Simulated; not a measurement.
System: CdS, space group F-43m (No. 216), 2 atoms in the cell.

```cif
data_structure
_symmetry_space_group_name_H-M 'F-43m'
_symmetry_Int_Tables_number 216
_cell_length_a 5.9263
_cell_length_b 5.9263
_cell_length_c 5.9263
_cell_angle_alpha 90.000
_cell_angle_beta 90.000
_cell_angle_gamma 90.000
_cell_volume 208.13
loop_
_atom_site_label
_atom_site_type_symbol
_atom_site_symmetry_multiplicity
_atom_site_Wyckoff_symbol
_atom_site_fract_x
_atom_site_fract_y
_atom_site_fract_z
_atom_site_occupancy
Cd1 Cd 4 a 0.00000 0.00000 0.00000 1
S1 S 4 d 0.25000 0.25000 0.75000 1
```

Level of theory: DFT PBE, scalar-relativistic, plane waves, PAW, no spin polarisation, 8×8×8 k mesh, 420 eV cutoff.

What will the band structure and density of states look like? The path is Γ–X–U|K–Γ–L–W–X.

The material is gapped. The gap along this path is 1.04 eV and direct: both edges lie at Γ. Three bands meet at the valence-band top at Γ: it is triply degenerate (spin aside). The top valence band spans 2.0 eV and the lowest conduction band 4.2 eV. The direct gaps are 7.24 eV at W, 5.35 eV at X and 3.62 eV at L.

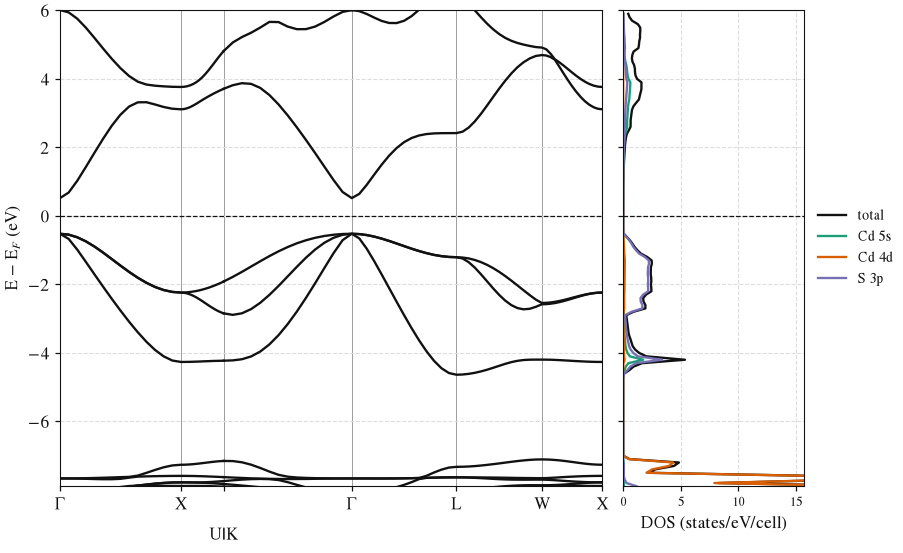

Band structure and density of states. Energies are counted from the Fermi level. The partial curves are projected on Löwdin-orthogonalised atomic shells; they sum to less than the total at higher energies, where shells without a projector contribute.

Cost: a run of the PBE single point behind this (2 atoms in its input) took 54 s of wall time on one thread of Intel Xeon at 2.5 GHz (Skylake/Cascade Lake), with a peak memory of 0.35 GiB. Launch command: `dft run input.yaml --threads 1 --pin off --max-ram 2560MiB --backend cpu --events-out ev --progress --plain --runs-dir out`. The host was shared, so the time is rough. The program was a development build.
